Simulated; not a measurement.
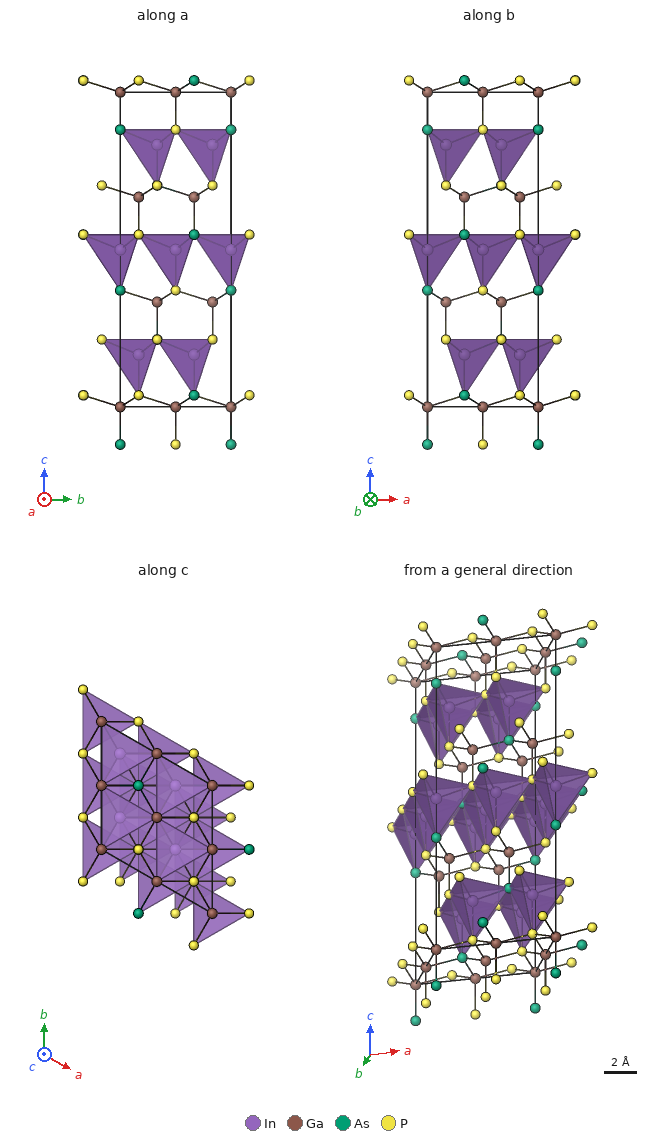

A polyhedral rendering, viewed along the a axis, along the b axis, along the c axis and from a general direction. Thin lines show the conventional unit cell, with boundary atoms drawn in all their periodic places. Some atoms of the next cells are drawn as well.

Lattice: a = 8.102 Å, b = 8.102 Å, c = 19.942 Å, α = 90.00°, β = 90.00°, γ = 120.00°.

The composition is In2Ga2AsP3.

Q: Give the crystal system and centring.

A: Rhombohedral (trigonal R) lattice; the crystal system is trigonal.

Q: How many neighbours does Ga have, and of what kind?

A: Three P and one As in a tetrahedral arrangement (about 2.4 to 2.5 Å to P, 2.4 to 2.5 Å to As).

Q: Describe the coordination of In.

A: Three P and one As in a tetrahedral arrangement (about 2.5 to 2.6 Å to P, 2.5 to 2.6 Å to As).

Q: Describe the connectivity.

A: The bonds build a three-dimensional framework.

Origin of the cell: a structure listed in the Materials Project, with elements exchanged, so it need not be a known form of the compound. Earlier steps of the study, as a rule a relaxation of our own, may have changed the cell and positions, so they can lie some per cent off the listed ones. It was set up as input for a calculation with the program.

Timing: the r2SCAN cell relaxation behind this (16 atoms in its input) was stopped at its time limit after 6.5 min of wall time on 2 threads of Arm Neoverse V2, with a peak memory of 2.1 GiB. The command was `dft run input.yaml --threads 2 --pin off --max-ram 5120MiB --backend cpu --events-out ev --progress --plain --runs-dir out`. The host was shared, and the program was a development build.
